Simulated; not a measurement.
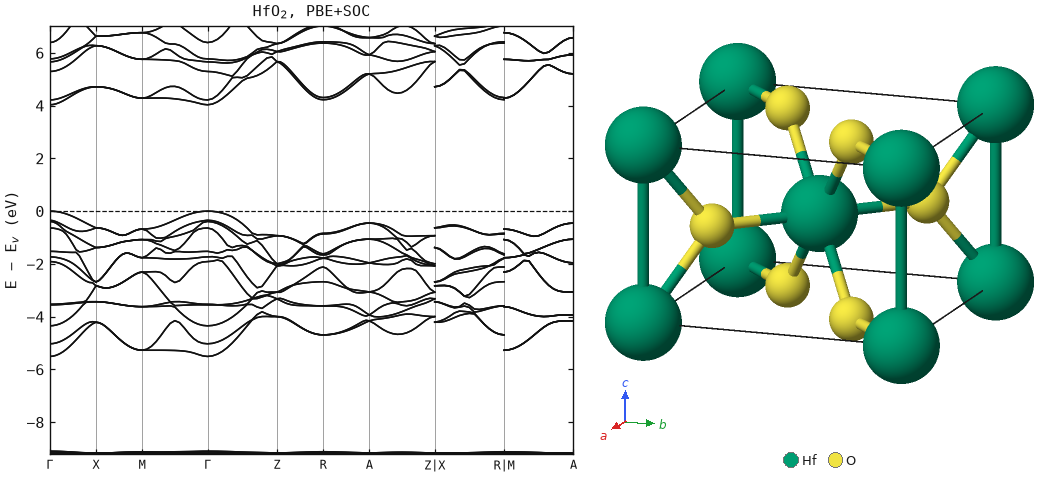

Band structure, beside the structure. Energies are counted from the top of the valence band.

This input was run:

```yaml
crystal:
  lattice:
    - [4.81353299, 0.0, 0.0]
    - [0.0, 4.81353299, 0.0]
    - [0.0, 0.0, 3.20541541]
  atoms:
    - { symbol: Hf, position: [0.5, 0.5, 0.5] }
    - { symbol: Hf, position: [0.0, 0.0, 0.0] }
    - { symbol: O, position: [0.80504488, 0.19495512, 0.5] }
    - { symbol: O, position: [0.69495512, 0.69495512, 0.0] }
    - { symbol: O, position: [0.30504488, 0.30504488, 0.0] }
    - { symbol: O, position: [0.19495512, 0.80504488, 0.5] }
hamiltonian:
  xc: pbe
  pseudopotentials: { kind: paw_fr }
magnetization:
  noncollinear: true
  spin_orbit: true
kpoints:
  mp_grid: { grid: [5, 5, 6] }
  band_path:
    path:
      - [[0.0, 0.0, 0.0], [0.0, 0.5, 0.0], [0.5, 0.5, 0.0], [0.0, 0.0, 0.0], [0.0, 0.0, 0.5], [0.0, 0.5, 0.5], [0.5, 0.5, 0.5], [0.0, 0.0, 0.5]]
      - [[0.0, 0.5, 0.0], [0.0, 0.5, 0.5]]
      - [[0.5, 0.5, 0.0], [0.5, 0.5, 0.5]]
    npoints: 14
scf:
  occupations: { method: fermi_dirac, width: 0.05 }
  n_extra_bands: 15
output:
  forces: true
  stress: true
  eigenvalues: true
  fatbands: true
```

System: rutile-type HfO₂, space group P4_2/mnm, 6 atoms in the cell.

Method: PBE, built-in PAW, spin-orbit coupling, no magnetisation, 5×5×6 k mesh, 420 eV cutoff, Fermi-Dirac smearing of 0.05 eV.

Read off the fundamental gap and say whether it is direct.

The bands leave a gap. The gap along this path is 4.03 eV and direct: both edges lie at Γ.

How much do the top valence band and the lowest conduction band disperse along the path?

The top valence band spans 1.2 eV and the lowest conduction band 1.6 eV.

What are the direct gaps at Γ, X and M?

The direct gaps are 4.03 eV at Γ, 5.35 eV at X and 4.96 eV at M.

LDA, GGA and most meta-GGA functionals understate gaps. The cell is at 8 GPa in this functional. The usual form of HfO2 is monoclinic.

The PBE band structure with spin-orbit coupling behind this (6 atoms in its input) took 2.5 min of wall time on 2 threads of Arm Neoverse V2, with a peak memory of 1.1 GiB. Command: `dft run input.yaml --threads 2 --pin off --max-ram 5632MiB --backend cpu --events-out ev --progress --plain --runs-dir out`. The host was shared, and the program was a development build.
